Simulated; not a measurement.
# BaZn: what the electrons do

Space group Pm-3m. The cell comes from a database of computed structures, not from a measurement.

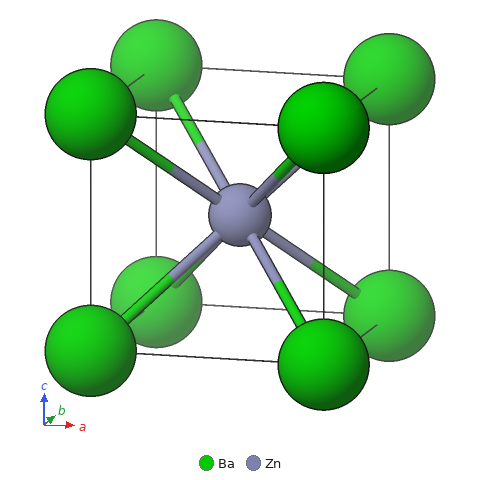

The conventional cell.

Input file:

```
crystal:
  lattice:
    - [4.07851334, 0.0, 0.0]
    - [0.0, 4.07851334, 0.0]
    - [0.0, 0.0, 4.07851334]
  atoms:
    - { symbol: Ba, position: [0.0, 0.0, 0.0] }
    - { symbol: Zn, position: [0.5, 0.5, 0.5] }
basis:
  ecutwfc: 500
  fft_grid_basis: typed
kpoints:
  mp_grid: { grid: [8, 8, 8] }
hamiltonian:
  xc: pbe
  pseudopotentials: { kind: paw }
scf:
  occupations: { method: gaussian, width: 0.05 }
output:
  forces: true
  stress: true
  eigenvalues: true
  bader: true
  write_density: true
  volumetric_format: npy
  elf: true
```

Command:

```sh
dft run input.yaml --threads 1 --pin off --max-ram 2560MiB --backend cpu --events-out ev --progress --plain --runs-dir out
```

The picture shows the conventional cell (a = 4.08 Å, b = 4.08 Å, c = 4.08 Å, α = 90.00°, β = 90.00°, γ = 90.00°).

Theory: DFT PBE, scalar-relativistic, plane waves, PAW.

Core electrons are frozen (PAW), so the maps are meaningful between the atoms, not at the nuclei.

### 1. Bonding charge

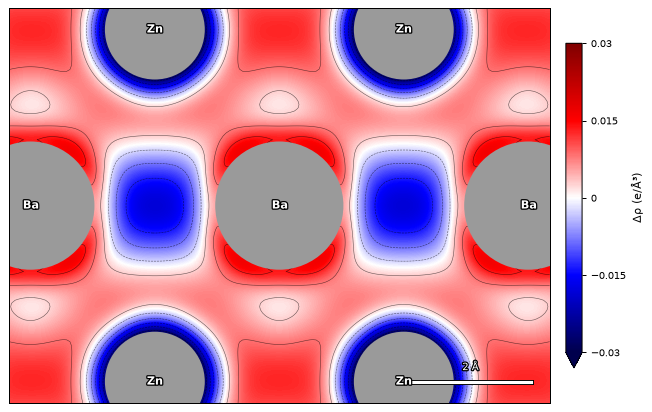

*Deformation density (self-consistent density less superposed neutral spherical atoms): a map on the (101̄) plane of the conventional cell, with grey discs over the atomic cores. Cores are masked to 1.0 Å (Ba) and 0.8 Å (Zn).*

Describe the bonding charge.

Answer. Ba–Zn (3.53 Å): Δρ is +0.007 e/Å³ at the midpoint.
- Over the whole cell, outside the masked cores, the largest gain lies at the edge of the masked core of Ba, and the largest loss lies at the edge of the masked core of Zn.
- In all about 0.13 e an atom is rearranged against the free atoms.
- Bader charges: Ba +0.95 and Zn −0.95 e. Among metals such charges hang on how the charge between the atoms is shared out.

### 2. States by energy

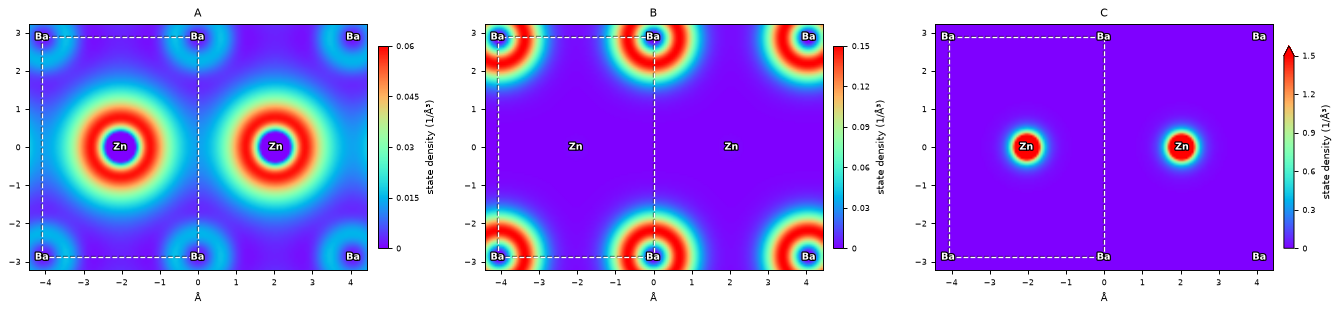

BaZn: densities of the states in three energy windows, on the (110) plane of the conventional cell.

Match the panels to the energy ranges (zero at the Fermi level): −13.9 to −13.1 eV, −7.00 to −6.82 eV and −5.3 to −3.5 eV.

Answer. Panel A: −5.3 to −3.5 eV, the lower third of the occupied valence band, mainly Zn 4s (70 %) and Ba 6s (25 %).
Panel B: −13.9 to −13.1 eV, a separate group of bands (semicore or deep states), mainly Ba 5p (over 95 %).
Panel C: −7.00 to −6.82 eV, a separate group of bands, mainly Zn 3d (over 95 %).
The characters are Löwdin shares on a minimal set of atomic orbitals.

### 3. Taking out a sublattice

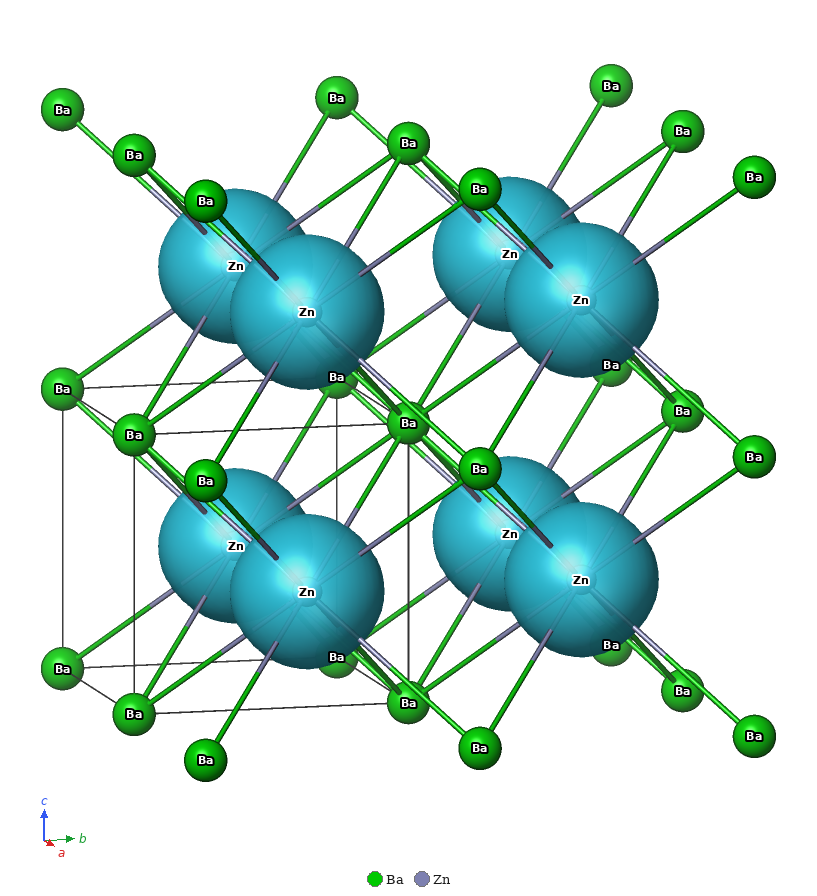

Density of the crystal less the densities of its Ba sublattice and of the rest (Zn), each computed alone with the atoms in place (the rest without spin, the Ba sublattice without): cyan surfaces at −0.008, none at +0.008 e/Å³, in the conventional cell, repeated, seen slightly off an axis (the regions close to the nuclei are left out). Cores are masked to 1.0 Å (Ba) and 0.8 Å (Zn).

Which way does charge flow, and where does it go?

Answer. Over the whole cell, outside the masked cores, the largest gain, 0.007 e/Å³, lies 2.0 Å from a zinc nucleus, and the largest loss lies at the edge of the masked core of Zn.
About 0.2 e is rearranged for each Ba atom.
By Bader's partition Ba carries +0.95 e, so it gives electrons to the rest. Among metals such charges hang on how the charge between the atoms is shared out.

What is E(crystal) − E(Ba sublattice) − E(rest) for each Ba atom?

Answer. E(crystal) − E(Ba sublattice) − E(rest) is −1.7 eV for each Ba atom (negative: bound). The references are the frozen sublattices, not the elements, so this isn't a formation energy. A moment in a sublattice run without spin would make it less negative.

### 4. Moving an atom

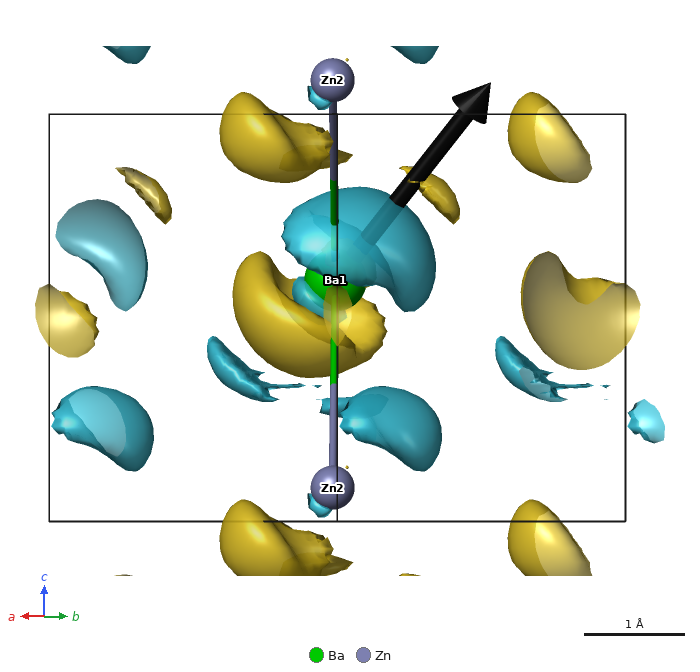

*Ba1 was moved by 0.05 Å roughly along [0 1 1] in the axes of the cell drawn (arrow, not to scale). Change of the density less the rigid motion of the neutral atom's own density: yellow surfaces at +0.0015 and cyan ones at −0.0015 e/Å³, in the cell of the calculation (origin moved) seen along [110].*

How do the electrons respond beyond following the atom?

Answer. About 0.02 e is rearranged in the cell. Outside the cores the largest gain lies at the edge of the masked core of Zn, and the largest loss lies there too, on other sides.

What restoring force does the calculation give for this move?

Answer. The force on it changes by 0.08 eV/Å along the move, against it: a stiffness of about 1.5 eV/Å² for this sublattice shift.

### 5. Change of volume

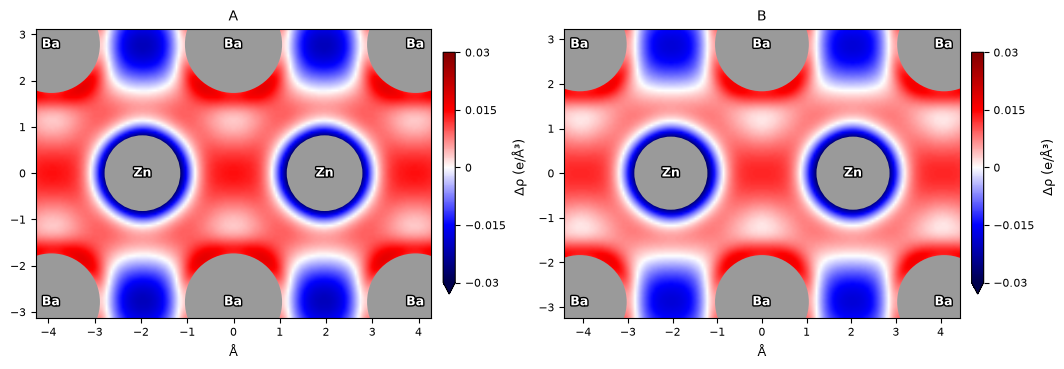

BaZn: deformation density on the (101) plane of the conventional cell at two volumes, with the same fractional coordinates and one colour scale. Grey discs cover the cores. Panel A has 90 % of the volume of panel B.

What changes between the database cell and the scaled one?

Answer. From B to A, Ba–Zn goes from 3.53 to 3.41 Å, and Δρ at its midpoint from +0.007 to +0.009 e/Å³.
The pressure is 0.3 GPa in B and 3.0 GPa in A.
The rearranged charge is 0.13 e an atom in B and 0.13 e in A.

### 6. Putting it together

The two pressures give a mean stiffness −ΔP/Δln V of about 26 GPa over this range, with the atoms held at their fractional positions.

Time and hardware: 6 timed runs behind this took 5.7 to 73 s of wall time each (median 13 s), on one thread of Arm Neoverse N1. The hosts were shared, and the program was a development build.
